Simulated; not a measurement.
The coordinates of a crystal:

```
La Ge Au
1.0
     4.46200    0.00000    0.00000
    -2.23100    3.86421    0.00000
     0.00000    0.00000    8.16050
La Ge Au
2 2 2
Direct
  0.00000 0.00000 0.00960
  0.00000 0.00000 0.50960
  0.33333 0.66667 0.77730
  0.66667 0.33333 0.27730
  0.33333 0.66667 0.25000
  0.66667 0.33333 0.75000
```

**What does this file describe?**

Chemical formula LaGeAu. The structure has P6_3mc (No. 186) symmetry and a primitive hexagonal lattice. With Z = 2, the cell contains 2 La, 2 Ge, 2 Au. Each La has six Ge and six Au (3.20 to 3.38 Å to Ge, 3.24 to 3.34 Å to Au). Each Ge is bonded to six La and three Au (3.20 to 3.38 Å to La, 2.59 Å to Au). The Au atoms are each bonded to six La and three Ge (3.24 to 3.34 Å to La, 2.59 Å to Ge). The bonds build a three-dimensional framework.

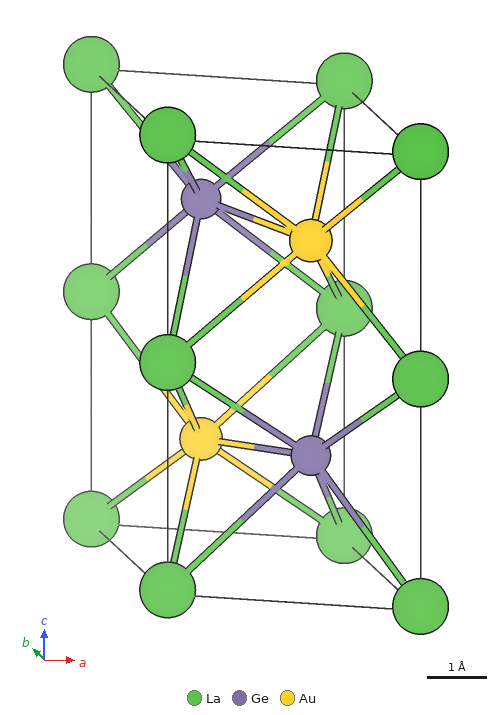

Drawn in the ball-and-stick manner and seen slightly off an axis. The frame is the conventional unit cell; atoms at its boundary are shown with their periodic copies. Colours: lanthanum green, germanium purple, gold yellow.

The starting point was a structure as deposited in the Crystallography Open Database. Earlier steps of the study may have refined or changed the cell and positions. The program was used for an electronic-structure calculation on it.

Timing: the run behind this (6 atoms in its input) took 2.9 min of wall time on 2 threads (processor not recorded). The program was a development build.
